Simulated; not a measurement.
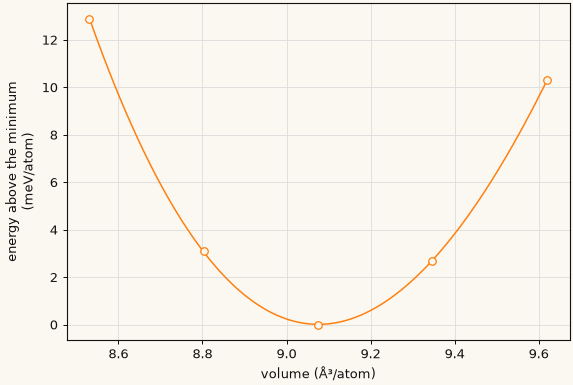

The picture above shows the energy above the minimum against volume for Li₂MnO₂, space group P-3m1 (No. 164).

Structure:
```
CELL_PARAMETERS angstrom
3.16505 0.00000 0.00000
-1.58252 2.74101 0.00000
0.00000 0.00000 5.23040
ATOMIC_POSITIONS crystal
Li 0.66667 0.33333 0.36672
Li 0.33333 0.66667 0.63328
Mn 0.00000 0.00000 0.00000
O 0.33333 0.66667 0.24528
O 0.66667 0.33333 0.75472
```

Method: third-order Birch-Murnaghan fit to density functional energies at scaled volumes of the given relaxed cell, shape and atoms relaxed at each volume (as far as symmetry leaves them free); energies count from the fitted minimum; plane waves with PAW datasets, Γ-centred k mesh. Level: PBEsol, collinear spin. The state reached is ferromagnetic.

- wave cutoff: 420 eV
- k mesh: 12×12×6
- occupations: Gaussian
- smearing width: 0.02 eV

From this curve and the settings, what does the calculation give for the pressure, largest moment and gap on the k mesh at the same points?

The pressure falls from 8.03 GPa at volume 8.531 Å³/atom to −5.71 GPa at 9.620 Å³/atom, and changes sign near 9.07 Å³/atom. The largest moment rises from 4.09 μB at volume 8.531 Å³/atom to 4.17 μB at 9.620 Å³/atom. The gap on the k mesh stays open and runs from 0.728 eV at volume 8.531 Å³/atom to 1.147 eV at 9.620 Å³/atom.

```tsv
volume (Å³/atom)	pressure (GPa)	largest moment (μB)	gap on the k mesh (eV)
8.531	8.03	4.09	0.728
8.803	3.70	4.12	0.848
9.075	0.00	4.14	0.959
9.347	-3.11	4.16	1.059
9.620	-5.71	4.17	1.147
```

Keep in mind: another magnetic order may lie lower.

Wall time of the runs with 5 atoms in the input, where recorded: PBEsol fixed-volume relaxation (4 runs), 93 s to 2 min each; PBEsol cell relaxation, 1.9 min. They ran on one thread of AMD EPYC 7571. Launch command: `dft run input.yaml --threads 1 --pin off --max-ram 2560MiB --backend cpu --events-out ev --progress --plain --runs-dir out`. The times give a sense of scale, and aren't a controlled comparison. The hosts were shared, so the times are rough. The program was a development build.
